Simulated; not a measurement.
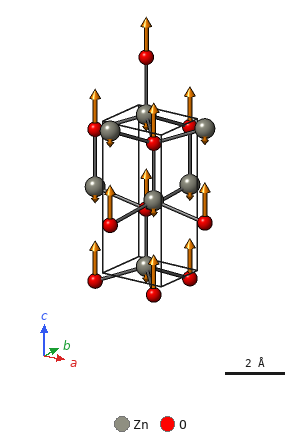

Lattice vibrations of a crystal of ZnO relaxed at 3 GPa, space group P6₃mc (No. 186), at the zone centre. The optical levels lie at 88 (×2), 250, 360, 380 (×2), 412 (×2), 523 cm⁻¹. One mode is drawn. The orange arrows are the displacements of the atoms (eigenvector over the root of the mass), of arbitrary overall length and sign. Style: ball-and-stick. Shown: the cell of the calculation, slightly off an axis.

These are results of DFT PBE, scalar-relativistic, plane waves, PAW, not measurements. Settings: plane-wave cutoff 420 eV; k-point mesh 12 × 12 × 6; occupations fixed; target pressure 3 GPa; no spin polarisation.

Frequencies are those without the non-analytic (LO–TO) term.

Question: Which of these frequencies is the drawn mode's?

Answer: The level at 360 cm⁻¹. This is the A₁ mode, optical level 3 of 6, counted from below, infrared- and Raman-active by symmetry. The O sublattice moves against the Zn sublattice, along c; it stretches short O–Zn bonds (1.99 Å); the kinetic energy is shared as O 80 %, Zn 20 %. Its infrared intensity is 17 (D/Å)²/amu.

Run time: the PBE phonon run behind this needed 3.6 min (wall time) on one thread of Intel Xeon Platinum 8488C (Sapphire Rapids), with a peak memory of 1.4 GiB. Command: `dft run input.yaml --threads 1 --pin off --max-ram 3072MiB --backend cpu --events-out ev --progress --plain --runs-dir out`. The host was shared, and the program was a development build.
